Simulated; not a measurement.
H$_{4}$BrN

Input file:

```
crystal:
  lattice:
    - [5.826, 0.0, 0.0]
    - [0.0, 5.826, 0.0]
    - [0.0, 0.0, 4.136]
  atoms:
    - { symbol: H, position: [0.0, 0.147, 0.147] }
    - { symbol: H, position: [0.353, 0.5, 0.147] }
    - { symbol: H, position: [0.0, 0.853, 0.147] }
    - { symbol: H, position: [0.647, 0.5, 0.147] }
    - { symbol: H, position: [0.5, 0.353, 0.853] }
    - { symbol: H, position: [0.853, 0.0, 0.853] }
    - { symbol: H, position: [0.5, 0.647, 0.853] }
    - { symbol: H, position: [0.147, 0.0, 0.853] }
    - { symbol: Br, position: [0.0, 0.5, 0.47] }
    - { symbol: Br, position: [0.5, 0.0, 0.53] }
    - { symbol: "N", position: [0.0, 0.0, 0.0] }
    - { symbol: "N", position: [0.5, 0.5, 0.0] }
kpoints:
  mp_grid: { grid: [5, 5, 7] }
scf:
  occupations: { method: fermi_dirac, width: 0.02 }
hamiltonian:
  xc: pbe
  pseudopotentials: { kind: paw }
output:
  forces: true
  stress: true
  populations: true
  efg:
    quadrupole_moments_barn: { H: 0.00285783, Br: 0.2579, "N": 0.02044 }
    contact_densities: true
  write_density: true
  write_potential: true
  elf: true
  volumetric_format: npy
relax:
  f_tol: 0.02
  max_steps: 60
```

Run with:

```sh
dft run input.yaml --threads 1 --pin off --max-ram 2560MiB --backend cpu --events-out ev --progress --plain --runs-dir out
```

Below, planes, directions and counts refer to the conventional cell (a = 5.83 Å, b = 5.83 Å, c = 4.14 Å, α = 90.00°, β = 90.00°, γ = 90.00°).

The fields are those of the relaxed geometry.

Space group P4/nmm.

Computed with DFT, PBE, plane-wave PAW, default files, scalar-relativistic.

The density is the valence pseudo-density of a PAW calculation; it isn't the true density close to the nuclei.

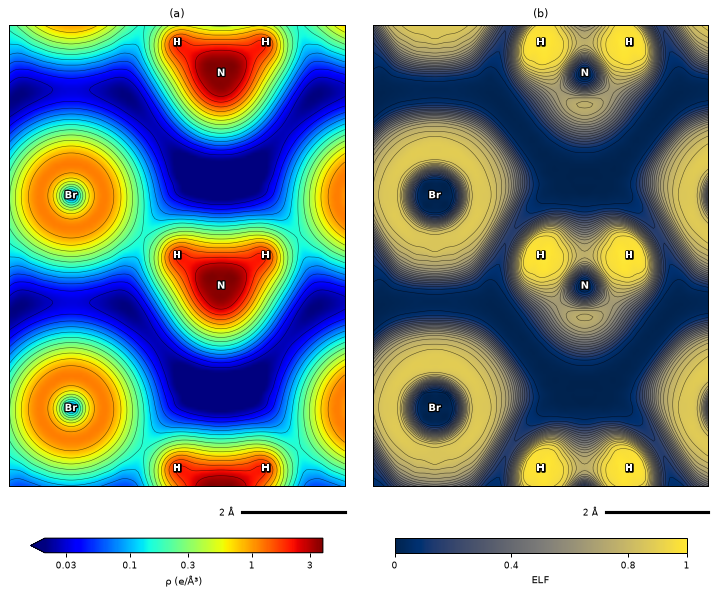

Figure 1. (a) valence charge density (pseudo); (b) electron localisation function on the (010) plane of the conventional cell.

What does the map show?

Answer.
- The section cuts through H, Br and N sites.
- N–H (1.04 Å): ρ is about 2.9 e/Å³ halfway; the ELF climbs to about 1 towards the hydrogen, as it does in any bond to H: an ordinary covalent bond to hydrogen.
- Br–H (2.36 Å): ρ is about 0.37 e/Å³ halfway; the ELF climbs to about 1 towards the hydrogen.
- Between the atoms the lowest density in this plane is 0.009 e/Å³.

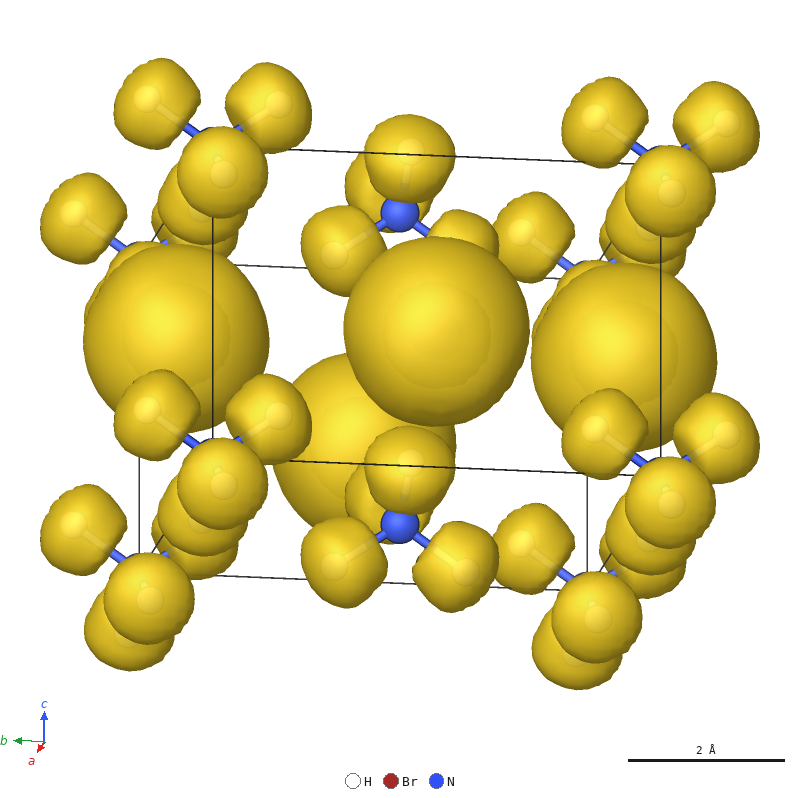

Figure 2. Isosurface of the electron localisation function at 0.8 (yellow), seen at an oblique angle. Only the valence region is drawn (cores and ρ < 0.01 e/Å³ removed). Sticks mark near contacts.

Where are the electrons localised?

Answer. At this value the surface marks out eight regions around hydrogen nuclei and two regions wrapped around Br (the valence shell of each), counted in one cell of 12 atoms. Any copies at cell faces, edges or corners count once.

Does the calculation make it a metal, or give it a gap?

Answer. It is gapped, with a Kohn–Sham gap of 4.3 eV on the k-point mesh (the band edges may lie off the mesh, which would make the gap smaller).

Time and hardware: a run of the calculation behind this (12 atoms in its input) took 24 s (wall time) on one thread of Arm Neoverse V1. The host was shared, so the time is rough. The program was a development build.
